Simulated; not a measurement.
Read the following structure.

```cif
data_structure
_symmetry_space_group_name_H-M 'P 1'
_symmetry_Int_Tables_number 1
_cell_length_a 3.4241
_cell_length_b 3.4241
_cell_length_c 3.5668
_cell_angle_alpha 90.000
_cell_angle_beta 90.000
_cell_angle_gamma 90.000
_cell_volume 41.82
loop_
_atom_site_label
_atom_site_type_symbol
_atom_site_fract_x
_atom_site_fract_y
_atom_site_fract_z
_atom_site_occupancy
C1 C 0.00000 0.00000 0.00000 1
C2 C 0.25000 0.25000 0.25000 1
C3 C 0.50000 0.50000 0.00000 1
C4 C 0.75000 0.75000 0.25000 1
C5 C 0.50000 0.00000 0.50000 1
C6 C 0.75000 0.25000 0.75000 1
C7 C 0.00000 0.50000 0.50000 1
C8 C 0.25000 0.75000 0.75000 1
```

Before looking at a picture, describe the arrangement of atoms.

Answer. The element is carbon. Strictly the space group is I4_1/amd (No. 141, within 0.01 Å). It is a distorted form of a face-centred cubic structure, space group Fd-3m (No. 227) within 0.25 Å: diamond. The cell holds eight atoms. C is linked to four C in a tetrahedral arrangement at 1.50 Å. The bonds build a three-dimensional framework.

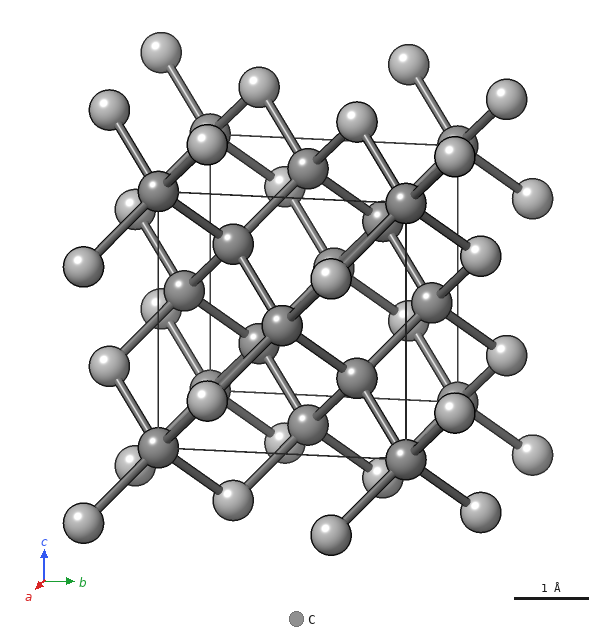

The image is a ball-and-stick drawing of a crystal, viewed slightly off an axis. One drawn cell (a repeat of the simulation cell) is framed, with atoms on its boundary repeated. Bonds that leave the box are completed with the atoms at their other ends, in fainter colours.

The initial geometry was a structure as deposited in the Crystallography Open Database. The cell was then strained or its atoms displaced on purpose. The program was used for an electronic-structure calculation on it.

At this level of theory the run's own cell isn't at rest (compressed, at 39 GPa), so its distances can differ from those at equilibrium, the more so the softer the solid.

Run time: the r2SCAN single point behind this (2 atoms in its input) took 3.6 s on one thread of Intel Xeon Platinum 8259CL (Skylake/Cascade Lake), with a peak memory of 0.37 GiB. Command: `dft run input.yaml --threads 1 --pin off --max-ram 2560MiB --backend cpu --events-out ev --progress --plain --runs-dir out`. The host was shared, and the program was a development build.
